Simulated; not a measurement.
**SiO$_{2}$: a failed or faulty run and its cure**

System: SiO$_{2}$ (P2, 9 atoms in the cell).
Method of the first run: DFT, PBEsol, plane waves, PAW, no spin polarisation.

The structure derives from an entry of the Crystallography Open Database. Some settings of this run were made unusual or wrong on purpose. Text and figures count atoms from 1; the logs count them from 0 in places.

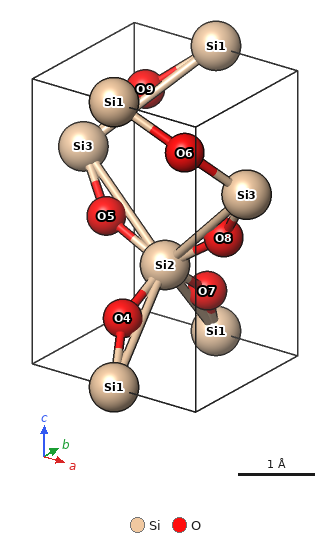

The structure as given in the input (ball-and-stick view of the cell of the calculation, seen slightly off an axis; atoms are numbered from 1 in the order of the input). An atom can appear more than once, as a periodic image.

### Input file, the first run
```yaml
crystal:
  lattice:
    - [3.55580191, 0.0, 0.0]
    - [-1.77790095, 3.07941478, 0.0]
    - [0.0, 0.0, 3.89130987]
  atoms:
    - { symbol: Si, position: [0.5, 0.0, 0.0028106873] }
    - { symbol: Si, position: [0.5, 0.5, 0.3328798429] }
    - { symbol: Si, position: [0.0, 0.5, 0.6643094698] }
    - { symbol: O, position: [0.4311700335, 0.1949196043, 0.1942105466] }
    - { symbol: O, position: [0.187670499, 0.4246232733, 0.4671570776] }
    - { symbol: O, position: [0.808678783, 0.1992726674, 0.8386323758] }
    - { symbol: O, position: [0.5688299665, 0.8050803957, 0.1942105466] }
    - { symbol: O, position: [0.812329501, 0.5753767267, 0.4671570776] }
    - { symbol: O, position: [0.191321217, 0.8007273326, 0.8386323758] }
basis:
  ecutwfc: 420
kpoints:
  mp_grid: { grid: [6, 6, 4] }
hamiltonian:
  xc: pbesol
scf:
  occupations: { method: gaussian, width: 0.05 }
  max_iter: 50
output:
  forces: true
  eigenvalues: true
  stress: true
```

Launched with:
```bash
dft run input.yaml --threads 2 --pin off --max-ram 5120MiB --backend cpu --events-out ev --progress --plain --runs-dir out
```

Hardware: 2 threads of Arm Neoverse V1, 24 GiB of memory available, shared host.

### Output, shortened to warnings, some set-up lines, iterations and results (the first run)
```
Basis set: ecut = 420 eV, 811 PW (Γ), exchange–correlation on 48×48×54 points (8 copies of the dense FFT grid, shifted against one another)
Symmetry: 2 space group operations
k-points: 60 of 144 (time reversal used)
Initial density: superposition of atomic densities (neutral atoms: chi_scale 0, normalization atom), corrected by the library's trained network
[...]
SCF iter   1: F=—  HF=-5089.081319 eV  |F-HF|=—  |Δ(HF+E_count)|=         —  Δρ=1.14e-1  dr2=2.29e0  ethr=1.77e-3  ⟨swp⟩=6.9  Hψ=11454  notcnv=0  defer=62
SCF iter   2: F=—  HF=-5088.752134 eV  |F-HF|=—  |Δ(HF+E_count)|=   3.29e-1  Δρ=5.00e-2  dr2=4.53e-1  ethr=1.77e-3  ⟨swp⟩=3.0  Hψ=4250  notcnv=0  defer=180
SCF iter   3: F=—  HF=-5088.700494 eV  |F-HF|=—  |Δ(HF+E_count)|=   5.16e-2  Δρ=7.22e-3  dr2=1.68e-2  ethr=9.43e-4  ⟨swp⟩=3.2  Hψ=3617  notcnv=0  defer=180
SCF iter   4: F=—  HF=-5088.696441 eV  |F-HF|=—  |Δ(HF+E_count)|=   4.05e-3  Δρ=1.84e-3  dr2=8.39e-4  ethr=3.49e-5  ⟨swp⟩=2.0  Hψ=4073  notcnv=0  defer=128
SCF iter   5: F=—  HF=-5088.696813 eV  |F-HF|=—  |Δ(HF+E_count)|=   3.72e-4  Δρ=5.14e-4  dr2=7.46e-5  ethr=1.75e-6  ⟨swp⟩=2.0  Hψ=3220  notcnv=0  defer=68
SCF iter   6: F=—  HF=-5088.696779 eV  |F-HF|=—  |Δ(HF+E_count)|=   3.39e-5  Δρ=1.10e-4  dr2=2.64e-6  ethr=1.55e-7  ⟨swp⟩=2.0  Hψ=3066  notcnv=0  defer=68
SCF iter   7: F=-5088.696780 eV  HF=-5088.696780 eV  |F-HF|=6.48e-8  |Δ(HF+E_count)|=   1.38e-6  Δρ=1.76e-5  dr2=9.21e-8  ethr=2.08e-10  ⟨swp⟩=9.1  Hψ=11097  notcnv=0
SCF 1 converged in 7 iterations: F = -5088.696780 eV  dr2 = 9.21e-8
SCF converged after 7 iterations
Free energy (F): -5088.696780 eV
Harris-Foulkes:  -5088.696780 eV  (|F-HF|=6.48e-8)
Internal energy: -5088.696780 eV  (E = F + TS)
E sigma→0 (E₀):  -5088.696780 eV
Fermi energy:    21.469988 eV
--- Per-component energies (eV) ---
  E_band       = 348.186567
  E_kinetic    = 1502.951530
  E_local      = -2350.306162  (includes V_loc(G=0)·N_el)
  E_nonlocal   = 574.241034
  E_hartree    = 860.062700
  E_xc         = -670.518329
  E_vxc        = -784.972982  (∫ρ·V_xc dr)
  E_paw        = -2496.036927  (= ΣΔE_a)
  E_vpaw       = -313.870807  (= ΣTr[D̂ρ^β])
  E_aug_tail   = 0.019566  (compensation charges beyond the density's cutoff)
  E_ewald      = -2509.416601
  E_core_change = 0.306409  (= ΣΔE_core)
  E_smearing   = -0.000000  (= −TS)
  E_closure    = 0.000000  (closes the sum)
  Σ components = -5088.696780   (vs F -5088.696780, Δ=0.00e0)
--- Forces (eV/Å), atoms counted from 1 ---
  atom   1  Si     0.00000000    -0.00000000   -22.88452390
  atom   2  Si     0.00000000     0.00000000     4.79409787
  atom   3  Si     0.00000000     0.00000000    17.40990642
  atom   4  O    -25.17476026   -18.92457967     6.64435753
  atom   5  O     -4.14976073   -32.52055653    -7.16535744
  atom   6  O     30.18424968   -16.49508022     0.86124845
  atom   7  O     25.17476026    18.92457967     6.64435753
  atom   8  O      4.14976073    32.52055653    -7.16535744
  atom   9  O    -30.18424968    16.49508022     0.86124845
  max |Σ_I F_I| component: 2.25e-5 eV/Å
--- Stress (GPa, compression-positive) ---
     1395.634349     -66.536950      -0.000000
      -66.537055    1353.731460       0.000000
       -0.000000       0.000000    1349.352076
  P = ⅓ Tr σ = 1366.2393 GPa (13662.393 kbar)
```

**Diagnose this run and give a change of the input that cures it.**

A setting was made wrong on purpose: a lattice far too small (`crystal.lattice`). The atoms are squeezed together and the pressure is enormous. The program still converged, but the numbers can't be taken as results for the intended system.

A run of the same system that converges differs from this input as follows (lines with − go, lines with + come):
```diff
-    - [3.55580191, 0.0, 0.0]
-    - [-1.77790095, 3.07941478, 0.0]
-    - [0.0, 0.0, 3.89130987]
+    - [5.0797170108, 0.0, 0.0]
+    - [-2.5398585054, 4.3991639754, 0.0]
+    - [0.0, 0.0, 5.5590141059]
-  max_iter: 50
```

### Output, shortened to warnings, some set-up lines, iterations and results (the second run)
```
Basis set: ecut = 420 eV, 2461 PW (Γ), exchange–correlation on 72×72×80 points (8 copies of the dense FFT grid, shifted against one another)
Symmetry: 2 space group operations
k-points: 60 of 144 (time reversal used)
Initial density: superposition of atomic densities (neutral atoms: chi_scale 0, normalization atom), corrected by the library's trained network
[...]
SCF iter   1: F=—  HF=-5238.950784 eV  |F-HF|=—  |Δ(HF+E_count)|=         —  Δρ=1.21e-2  dr2=1.39e-1  ethr=1.77e-3  ⟨swp⟩=6.7  Hψ=10816  notcnv=0  defer=50
SCF iter   2: F=—  HF=-5238.912764 eV  |F-HF|=—  |Δ(HF+E_count)|=   3.80e-2  Δρ=1.76e-3  dr2=1.45e-3  ethr=2.90e-4  ⟨swp⟩=2.3  Hψ=3928  notcnv=0  defer=171
SCF iter   3: F=—  HF=-5238.913153 eV  |F-HF|=—  |Δ(HF+E_count)|=   3.89e-4  Δρ=7.56e-4  dr2=3.98e-4  ethr=3.02e-6  ⟨swp⟩=2.0  Hψ=2781  notcnv=0  defer=111
SCF iter   4: F=—  HF=-5238.913506 eV  |F-HF|=—  |Δ(HF+E_count)|=   3.53e-4  Δρ=1.80e-4  dr2=3.74e-5  ethr=8.29e-7  ⟨swp⟩=3.0  Hψ=3498  notcnv=0  defer=111
SCF iter   5: F=—  HF=-5238.913546 eV  |F-HF|=—  |Δ(HF+E_count)|=   4.03e-5  Δρ=7.29e-5  dr2=7.46e-6  ethr=7.78e-8  ⟨swp⟩=2.0  Hψ=2904  notcnv=0  defer=111
SCF iter   6: F=—  HF=-5238.913553 eV  |F-HF|=—  |Δ(HF+E_count)|=   6.60e-6  Δρ=1.58e-5  dr2=6.42e-7  ethr=1.55e-8  ⟨swp⟩=2.0  Hψ=2761  notcnv=0  defer=111
SCF iter   7: F=-5238.913554 eV  HF=-5238.913554 eV  |F-HF|=9.18e-9  |Δ(HF+E_count)|=   1.30e-6  Δρ=5.43e-6  dr2=3.57e-8  ethr=2.08e-10  ⟨swp⟩=11.1  Hψ=10195  notcnv=0
SCF 1 converged in 7 iterations: F = -5238.913554 eV  dr2 = 3.57e-8
SCF converged after 7 iterations
Free energy (F): -5238.913554 eV
Harris-Foulkes:  -5238.913554 eV  (|F-HF|=9.18e-9)
Internal energy: -5238.913554 eV  (E = F + TS)
E sigma→0 (E₀):  -5238.913554 eV
Fermi energy:    4.391918 eV
--- Per-component energies (eV) ---
  E_band       = -243.901224
  E_kinetic    = 1200.948786
  E_local      = -3176.540886  (includes V_loc(G=0)·N_el)
  E_nonlocal   = 362.361284
  E_hartree    = 1151.672314
  E_xc         = -603.716962
  E_vxc        = -704.805404  (∫ρ·V_xc dr)
  E_paw        = -2417.368301  (= ΣΔE_a)
  E_vpaw       = -229.221260  (= ΣTr[D̂ρ^β])
  E_aug_tail   = 0.015421  (compensation charges beyond the density's cutoff)
  E_ewald      = -1756.591620
  E_core_change = 0.306409  (= ΣΔE_core)
  E_smearing   = -0.000000  (= −TS)
  E_closure    = 0.000000  (closes the sum)
  Σ components = -5238.913554   (vs F -5238.913554, Δ=0.00e0)
--- Forces (eV/Å), atoms counted from 1 ---
  atom   1  Si     0.00000000     0.00000000     0.05570292
  atom   2  Si     0.00000000     0.00000000     0.09388215
  atom   3  Si     0.00000000     0.00000000    -0.19774546
  atom   4  O     -1.03731817     0.48560599    -1.21795333
  atom   5  O      1.14126380    -0.46963053     1.49593555
  atom   6  O     -0.88158082     0.32249297    -0.25390182
  atom   7  O      1.03731817    -0.48560599    -1.21795333
  atom   8  O     -1.14126380     0.46963053     1.49593555
  atom   9  O      0.88158082    -0.32249297    -0.25390182
  max |Σ_I F_I| component: 4.02e-7 eV/Å
--- Stress (GPa, compression-positive) ---
        0.855694      -3.039434       0.000000
       -3.039434      -0.768647       0.000000
        0.000000       0.000000      -2.390009
  P = ⅓ Tr σ = -0.7677 GPa (-7.677 kbar)
```

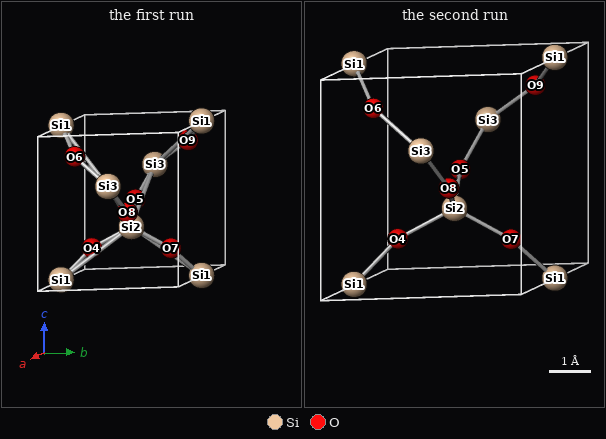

The two input geometries at one scale (ball-and-stick view of the cell of the calculation, seen slightly off an axis). No atom moves by more than 0.005 Å relative to the cell. The volume changes by +191.5 %, with a = b 3.556 → 5.080 Å (+42.9 %), c 3.891 → 5.559 Å (+42.9 %). Among the contacts that change: Si1–Si3 2.213 → 3.161 Å, Si2–Si3 2.196 → 3.138 Å, Si1–Si2 2.193 → 3.133 Å, Si1–O6 1.156 → 1.652 Å.

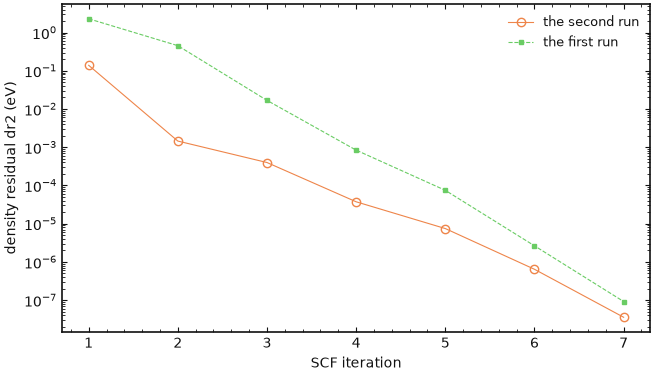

Convergence of the two runs: density residual dr2 against the SCF iteration. The second run takes 7 iterations in all, and the first run takes 7.

### The two runs side by side

```tsv
quantity	the first run	the second run
outcome	converged	converged
free energy per atom (eV)	−565.4108	−582.1015
gap on the mesh (eV)	6.18	4.85
pressure (GPa)	1366.24	−0.77
volume per atom (Å³)	4.73	13.80
largest force (eV/Å)	34.408	1.939
SCF iterations	7	7
irreducible k-points	60	60
plane waves at Γ	811	2461
wall time (shared host)	5.8 s	12 s
```

With the same functional and potentials, the second run lies 16690.8 meV per atom lower. The gap on the mesh goes from 6.18 to 4.85 eV. The pressure goes from 1366.24 to −0.77 GPa. The largest force goes from 34.408 to 1.939 eV/Å. The volume per atom goes from 4.73 to 13.80 Å³. The number of SCF iterations is the same. The plane waves at Γ go from 811 to 2461. On the same kind of shared host the second run took about 2.1 times as long.
